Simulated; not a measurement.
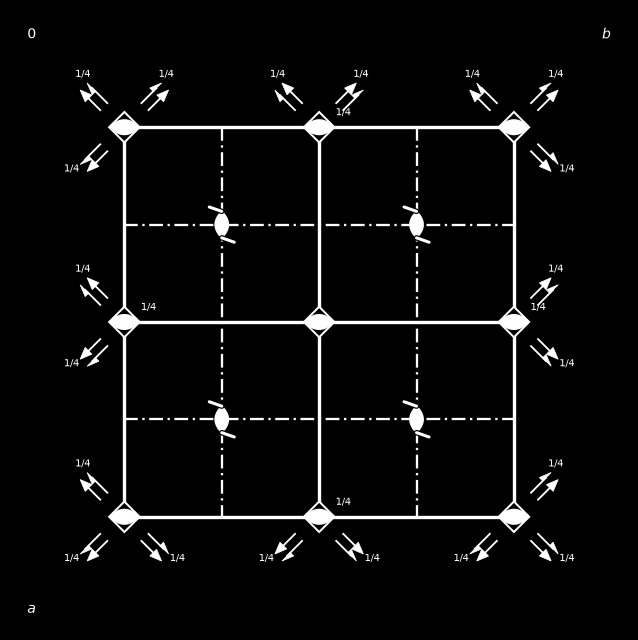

Symmetry elements of a space group, projected down c, computed from the operations of a computed or model structure of composition AlGa2N3.

Symbols follow the International Tables: origin at the upper left, the third axis towards the viewer; heavy, dashed, dotted, dash-dotted and dash-dot-dot lines are mirror, in-plane glide, out-of-plane glide, diagonal (n; with arrows d) and double (e) glide planes seen edge on; arrows at the rim are 2 (full head) and 2₁ (half head) axes in the plane; the corner sign is a plane parallel to the page; fractions are heights. Handed screw axes carry their printed symbol instead of tails.

**Give the Hermann–Mauguin symbol and number.**

No. 119, I-4m2; body-centred tetragonal, point group -42m, 16 general positions a cell.

**List the elements shown.**

−4 axes along c at (0, 0; inversion point at height 0), (0, 1/2; inversion point at height 1/4), (1/2, 0; inversion point at height 1/4), (1/2, 1/2; inversion point at height 0); 2₁ axes along c at (1/4, 1/4), (1/4, 3/4), (3/4, 1/4), (3/4, 3/4); mirror planes normal to a, at x = 0, 1/2; n glide planes normal to a, at x = 1/4, 3/4; mirror planes normal to b, at y = 0, 1/2; n glide planes normal to b, at y = 1/4, 3/4; 2 axes along [1 1 0] at heights 0, 1/4; 2 axes along [−1 1 0] at heights 0, 1/4; 2₁ axes along [1 1 0] at heights 0, 1/4; 2₁ axes along [−1 1 0] at heights 0, 1/4. Heights repeat every half period; positions are (a, b) fractions, modulo 1.

Timing: a run of the PBE cell relaxation behind this (6 atoms in its input) took 17 s of wall time on 4 threads of Intel Xeon 6975P-C (Granite Rapids), with a peak memory of 0.51 GiB. Launch command: `dft run input.yaml --threads 4 --pin off --max-ram 12288MiB --backend cpu --events-out ev --progress --plain --runs-dir out`. The host was shared, and the program was a development build.
